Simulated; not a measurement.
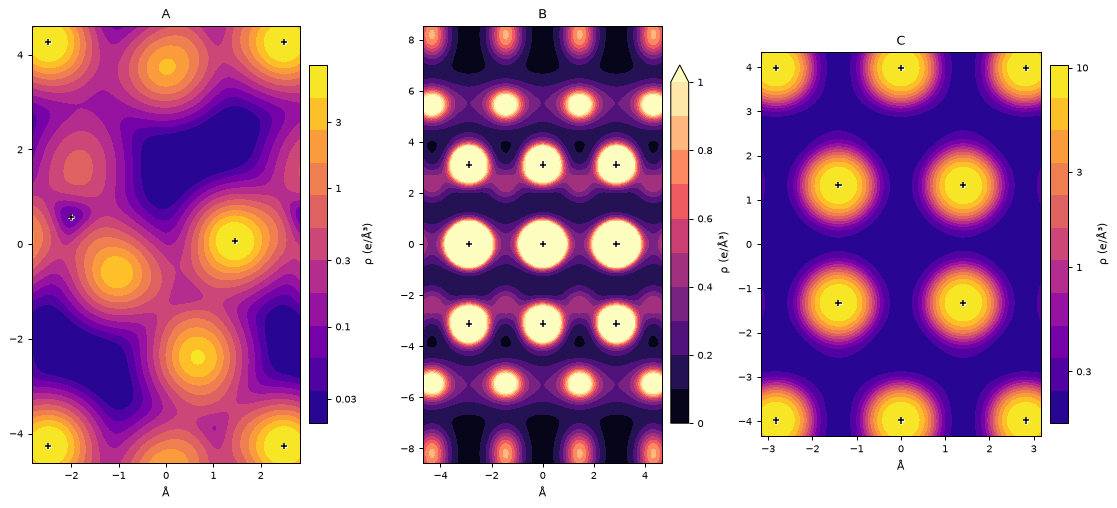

The valence charge density (pseudo) of 3 systems, each on a plane through atoms (crosses mark nuclei in the plane).

The calculation used DFT, PBE, plane-wave PAW, default files, scalar-relativistic, frozen cores.

System 1: SiO2, the (011) plane of the conventional cell. Space group P4₁2₁2; not relaxed (largest force 0.5 eV/Å); computed pressure about 8 GPa in this cell.

```xyz
12
Lattice="4.9709 0.0000 0.0000 0.0000 4.9709 0.0000 0.0000 0.0000 6.9278" Properties=species:S:1:pos:R:3 pbc="T T T"
Si    1.4938    1.4938    0.0000
Si    0.9917    3.9792    1.7320
Si    3.4771    3.4771    3.4639
Si    3.9792    0.9917    5.1959
O     1.1890    0.5155    1.2373
O     1.9700    3.6745    2.9693
O     3.7819    4.4554    4.7012
O     3.0009    1.2964    6.4332
O     3.6745    1.9700    3.9585
O     4.4554    3.7819    2.2266
O     1.2964    3.0009    0.4946
O     0.5155    1.1890    5.6905
```

System 2: Ti, the (110) plane of the conventional cell. Space group P6/mmm; computed without spin polarisation.

System 3: WN2, the (100) plane of the conventional cell. Space group R-3m; computed pressure about −26 GPa in this cell.

```
CELL_PARAMETERS angstrom
2.89000 0.00000 0.00000
-1.44500 2.50281 0.00000
0.00000 0.00000 16.40001
ATOMIC_POSITIONS crystal
W 0.00000 0.00000 0.00000
W 0.66667 0.33333 0.33333
W 0.33333 0.66667 0.66667
N 0.00000 0.00000 0.18969
N 0.66667 0.33333 0.52302
N 0.33333 0.66667 0.85635
N 0.66667 0.33333 0.14365
N 0.33333 0.66667 0.47698
N 0.00000 0.00000 0.81031
```

Question: Match each panel to its system.

Answer: Panel A is system 1, SiO2: the plane holds Si and O. Panel B is system 3, WN2: the plane holds W and N. W–W (2.89 Å): the density is about 0.36 e/Å³ at the midpoint. Panel C is system 2, Ti: the plane holds Ti. Ti–Ti (2.66 Å): ρ is about 0.21 e/Å³ halfway.

Cost: 3 timed runs behind this (inputs of 3 to 12 atoms) needed 2.9 to 23 s of wall time each, on one thread of Intel Xeon Platinum 8488C (Sapphire Rapids). Launch command: `dft run input.yaml --threads 1 --pin off --max-ram 3072MiB --backend cpu --events-out ev --progress --plain --runs-dir out`. The hosts were shared, so the times are rough. The program was a development build.
